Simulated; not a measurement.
A periodic structure is given below.

```xyz
8
Lattice="5.6835 0.0000 0.0000 0.0000 5.6835 0.0000 0.0000 0.0000 5.6835" Properties=species:S:1:pos:R:3 pbc="T T T"
In    0.0000    2.8417    0.0000
As    0.0000    0.0000    0.0000
In    0.0000    0.0000    2.8417
As    0.0000    2.8417    2.8417
In    2.8417    2.8417    2.8417
As    2.8417    0.0000    2.8417
In    2.8417    0.0000    0.0000
As    2.8417    2.8417    0.0000
```

Work out the structure from the coordinates.

Answer. The solid is InAs. Space group Fm-3m (No. 225), lattice face-centred cubic. This arrangement goes by the name rock salt (NaCl type). Counting shared atoms by their share gives 4 In, 4 As, or 8 atoms. Each In atom has six As in an octahedral arrangement at 2.84 Å around it. Each As atom has six In in an octahedral arrangement at 2.84 Å around it. The bonds build a three-dimensional framework.

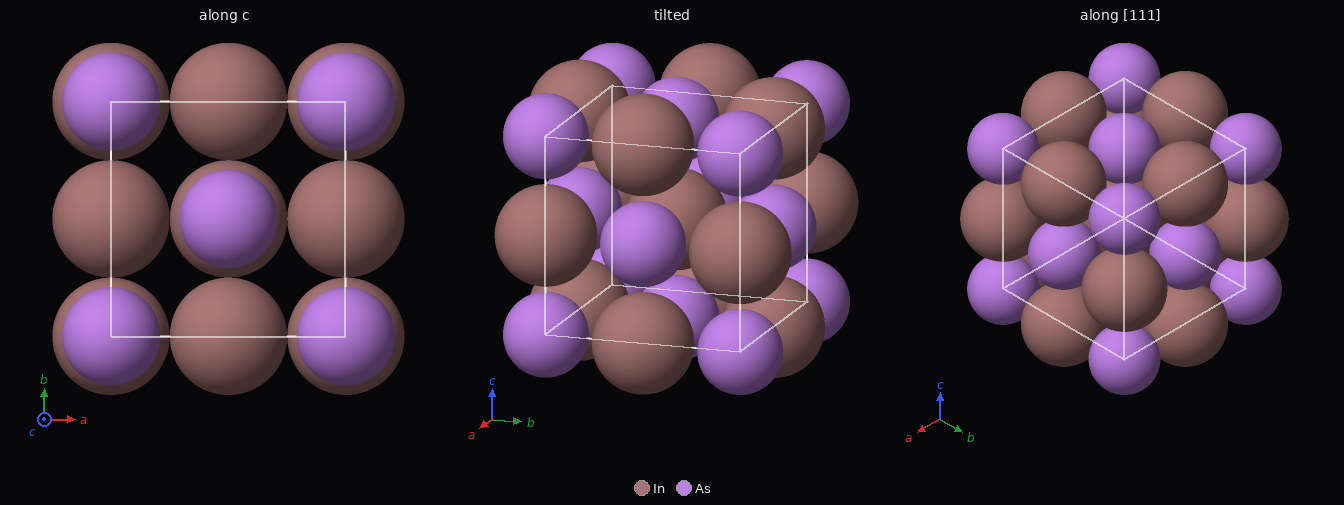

Space-filling drawing of the structure, looking along the c axis, slightly off an axis and along [111]. The edges of the conventional unit cell are marked.

Provenance: a structure as deposited in the Crystallography Open Database, with elements exchanged, so it need not be a known form of the compound. A relaxation with DFT r2SCAN, scalar-relativistic, plane waves, PAW gave the geometry drawn.

The r2SCAN cell relaxation behind this (2 atoms in its input) took 70 s of wall time on one thread (processor not recorded). The program was a development build.
